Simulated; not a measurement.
The structure in question:

```
S W
1.0
     3.17986    0.00000    0.00000
    -1.58993    2.75384    0.00000
     0.00000    0.00000   15.79183
S W
2 1
Direct
  0.33333 0.66667 0.40125
  0.33333 0.66667 0.59875
  0.00000 0.00000 0.50000
```

Question: Characterise the structure given above.

Answer: The material is WS$_{2}$. With Z = 1, the cell contains 1 W, 2 S. The coordination shell of S holds three W in a trigonal pyramidal arrangement at 2.41 Å. W is linked to six S in a trigonal prismatic arrangement at 2.41 Å. Not all metal-metal contacts are counted. The bonds build WS2 layers parallel to (001).

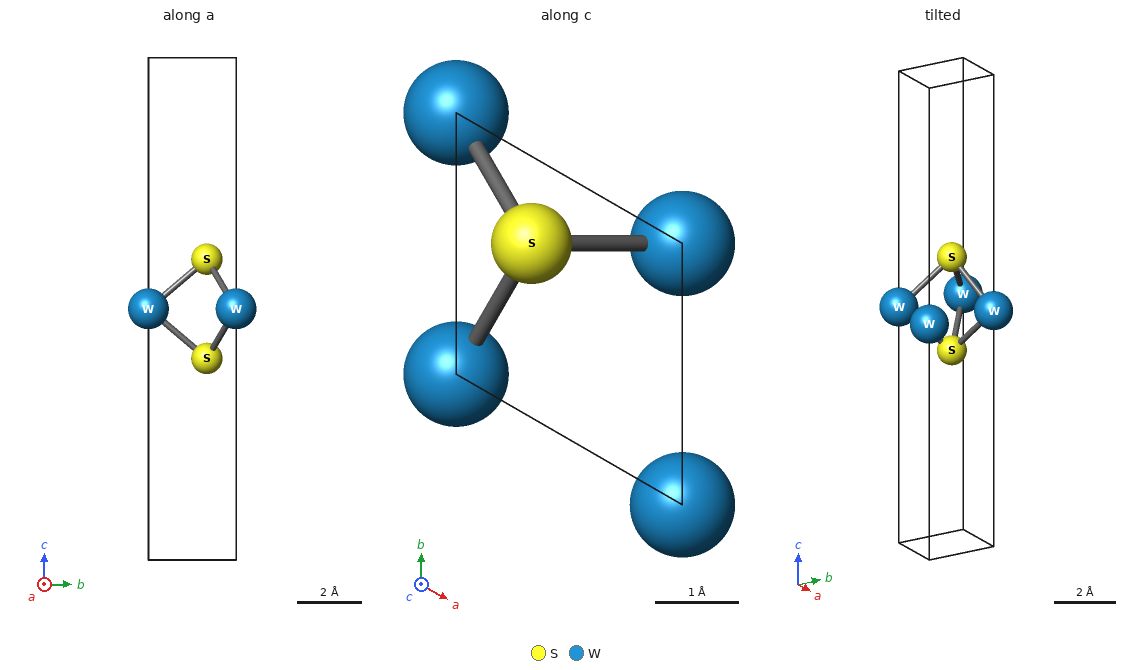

Shown here is a ball-and-stick view of the crystal, taken along the a axis, along the c axis and slightly off an axis. Lines trace the edges of the simulation cell. Colours: tungsten blue, sulfur yellow.

The structure comes from a structure listed in the Materials Project, with elements exchanged, so it need not be a known form of the compound. Earlier steps of the study may have refined or changed the cell and positions. A calculation with the program used it as input.

Timing: the run behind this (3 atoms in its input, 2 SCF iterations) took 11 s (wall time) on one thread of Intel Xeon 6975P-C (Granite Rapids), with a peak memory of 0.68 GiB. Command: `dft run input.yaml --threads 1 --pin off --max-ram 2560MiB --backend cpu --events-out ev --progress --plain --runs-dir out`. The host was shared, and the program was a development build.
